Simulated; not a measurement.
**ScAl3: density, localisation and related maps**

The calculation's input:

```
crystal:
  lattice:
    - [-4.0712986161, 0.0, -4.0712986161]
    - [0.0, -4.0712986161, -4.0712986161]
    - [-4.0712986161, -4.0712986161, 0.0]
  atoms:
    - { symbol: Sc, position: [0.0, 0.0, 0.0] }
    - { symbol: Sc, position: [0.5, 0.5, 0.5] }
    - { symbol: Al, position: [-0.0046054102, 0.5046054102, 0.5046054102] }
    - { symbol: Al, position: [0.5046054102, -0.0046054102, -0.0046054102] }
    - { symbol: Al, position: [-0.0046054102, 0.5046054102, -0.0046054102] }
    - { symbol: Al, position: [0.5046054102, -0.0046054102, 0.5046054102] }
    - { symbol: Al, position: [0.4907891797, 0.4907891797, 0.0092108203] }
    - { symbol: Al, position: [1.0092108203, 1.0092108203, 0.4907891797] }
basis:
  ecutwfc: 420
kpoints:
  mp_grid: { grid: [10, 10, 10] }
hamiltonian:
  xc: pbesol
scf:
  occupations: { method: gaussian, width: 0.15 }
output:
  forces: true
  stress: true
  eigenvalues: true
  write_density: true
  write_potential: true
  elf: true
  volumetric_format: npy
```

Run with:

```sh
dft run input.yaml --threads 2 --pin off --max-ram 5120MiB --backend cpu --events-out ev --progress --plain --runs-dir out
```

Below, planes, directions and counts refer to the conventional cell (a = 5.76 Å, b = 5.76 Å, c = 8.14 Å, α = 90.00°, β = 90.00°, γ = 90.00°).

Space group I4/mmm; a cell that goes back to a database of computed crystals (as listed there, or changed since), not necessarily the ambient phase.

These are results of DFT PBEsol, scalar-relativistic, plane waves, PAW, not measurements.

In a PAW calculation such maps are meaningful between the atoms, not at the nuclei.

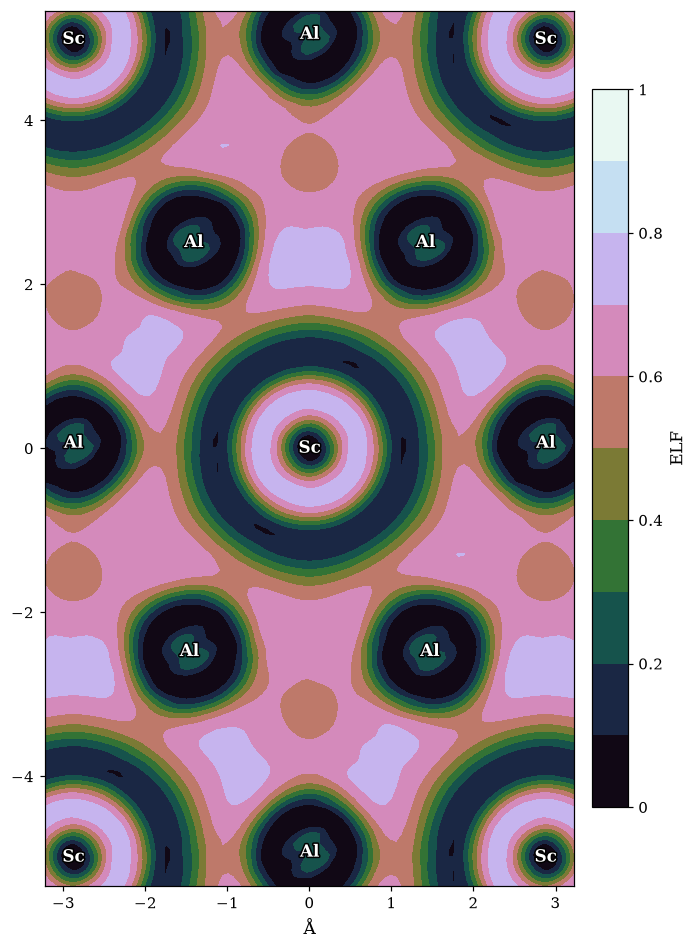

Figure 1. Electron localisation function on the (101̄) plane of the conventional cell.

> Read the bonding off the picture.

- Atoms in the plane: Sc and Al.
- Al–Al (2.83 Å): the ELF peaks at about 0.75 between the atoms.
- Sc–Al (2.88 Å): the ELF peaks at about 0.60 in the valence shell of Al, 1.0 Å from its nucleus, and is about 0.30 at the midpoint (no localised pair shows between them).
- Al–Al (2.91 Å): the ELF peaks at about 0.70 between the atoms.
- The features right at Sc lie inside the PAW spheres, where the map follows smoothed inner orbitals and isn't to be read closely.

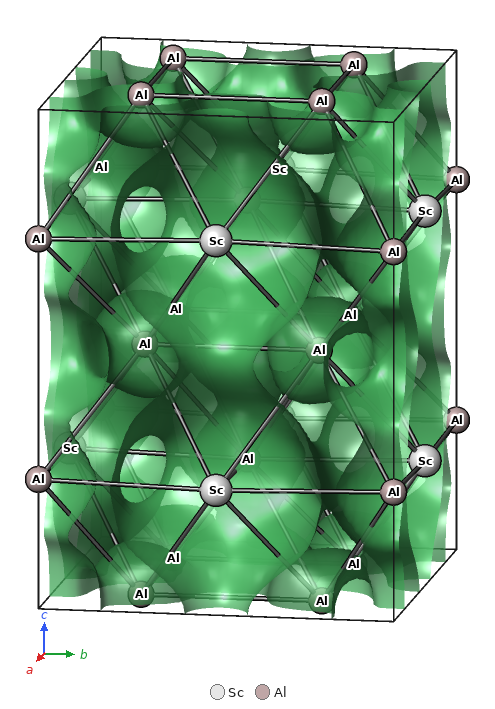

Figure 2. Isosurface of the ELF at 0.55 (green), seen slightly off an axis. Core shells and regions of very low density are left out. Sticks mark near contacts.

> What do the ELF domains correspond to?

The ELF exceeds this value in one network that runs through the whole crystal, counted in one cell of 16 atoms. Regions shared between cells count once.

> Does the calculation make it a metal, or give it a gap?

It is gapless in this calculation (a metal or semimetal).

Time and hardware: the PBEsol single point behind this (8 atoms in its input) took 14 s of wall time on 2 threads of Arm Neoverse V2, with a peak memory of 0.59 GiB. The host was shared, and the program was a development build.
